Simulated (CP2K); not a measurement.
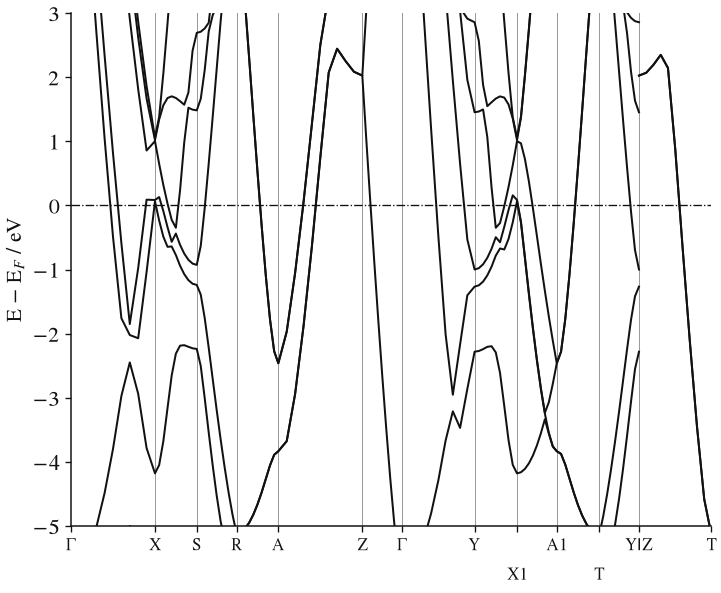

Band structure. Energies are counted from the Fermi level.

System: Ge, space group Cmcm (No. 63), close to P6_3/mmc, 2 atoms in the primitive cell.

Space group Cmcm (No. 63). a = 2.976 Å, b = 5.189 Å, c = 4.728 Å, α = 90.00°, β = 90.00°, γ = 90.00°
```csv
atom,site,symmetry,x,y,z
Ge,4c,m2m,0.5000,0.1666,0.2500
```

Method: r2SCAN, POTENTIAL_UZH Ge GTH-SCAN-q4; TZVP-MOLOPT-SCAN-GTH basis, no spin polarisation, no spin-orbit coupling, 10×10×6 k mesh, Fermi-Dirac smearing of 0.01 eV (CP2K 2026.2).

Q: Metal, semiconductor or insulator?

A: A metal: bands cross the Fermi level along this path.

Q: Which levels at Y lie nearest to the Fermi level?

A: At Y the nearest levels lie 1.00 eV below and 1.45 eV above the Fermi level.

The basis of atomic orbitals isn't converged, which shifts gaps and empty levels. This isn't the form of Ge at room conditions, which is diamond. Bands are joined in order of energy, so crossings between the computed points show as kinks or gaps. In reduced coordinates of the cell that was run, X is (0.332, 0.332, 0), S is (0, 0.5, 0), R is (0, 0.5, 0.5), A is (0.332, 0.332, 0.5), Z is (0, 0, 0.5), Y is (−0.5, 0.5, 0), X1 is (−0.332, 0.668, 0), A1 is (−0.332, 0.668, 0.5) and T is (−0.5, 0.5, 0.5).

Run time: the r2SCAN band structure behind this (2 atoms in its input) took 25 s (wall time) on one thread of Arm Neoverse V1. Launch command: `OMP_NUM_THREADS=1 cp2k.psmp -i ge_bands.inp -o ge_bands.out`. The host was shared with other jobs.
